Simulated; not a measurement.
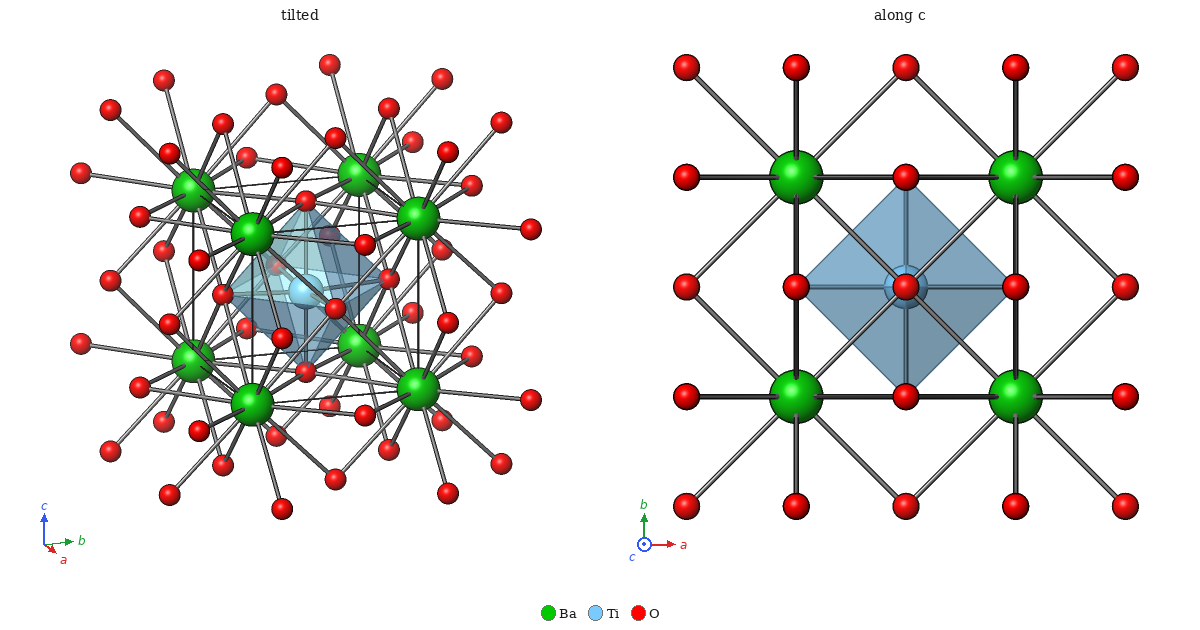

View slightly off an axis and along the c axis, drawn as a polyhedral model. One conventional unit cell is framed, with atoms on its boundary repeated. Some atoms of the next cells are drawn as well. Cell: a = 4.06 Å, b = 4.06 Å, c = 4.08 Å, α = 90.00°, β = 90.00°, γ = 90.00°.

What is drawn is a structure as deposited in the Crystallography Open Database, scaled to 104.6 % of the listed volume; it hasn't been relaxed. It was run through an electronic-structure code as a DFT input.

Describe the arrangement of the atoms.

Answer. The compound is BaTiO3. The structure has P4mm (No. 99) symmetry and a primitive tetragonal lattice. The cell has 5 atoms, namely 1 Ba, 1 Ti, 3 O. The polyhedra are TiO6 octahedra; they share corners. Ba is linked to twelve O in a cuboctahedral arrangement at about 2.8 to 2.9 Å. Ti is coordinated by six O in a distorted octahedral arrangement at about 1.9 to 2.2 Å. O is linked to four Ba and two Ti in a distorted octahedral arrangement (about 2.8 to 2.9 Å to Ba, 1.9 to 2.2 Å to Ti). The bonds build a three-dimensional framework.

Calculation details: unnamed code, DFT, PAW plane waves, r2SCAN; plane waves up to 500 eV, k-points about 0.22 Å⁻¹ apart, Fermi-Dirac smearing of 0.055 eV, no spin polarisation.

Is the electronic structure metallic or gapped?

Answer. A semiconductor at this level, with a gap of 2.07 eV on the k-mesh.

What net charge does each kind of atom have (Bader)?

Answer. Ba +1.59 e; Ti +2.31 e; O -1.30 e.

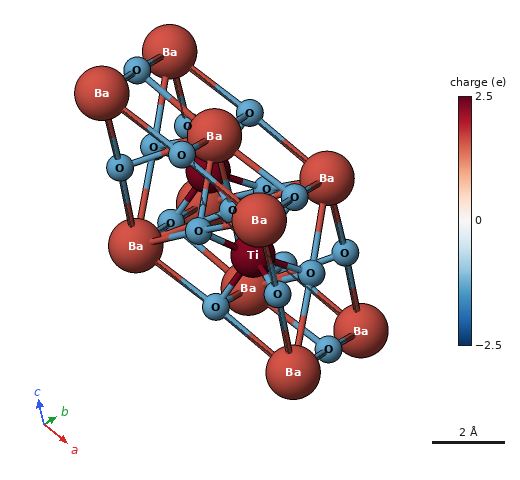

The atoms coloured by those charges. The run's cell of 10 atoms is drawn in a reduced setting, so axes and origin can differ from the first picture.

Has the structure come to rest?

Answer. No. The largest force is 0.66 eV/Å, on O. The pressure is -7.9 GPa, so the cell would contract.

Run time: the run behind this (10 atoms in its input) took 77 s (wall time) on one thread (processor not recorded). The program was a development build.
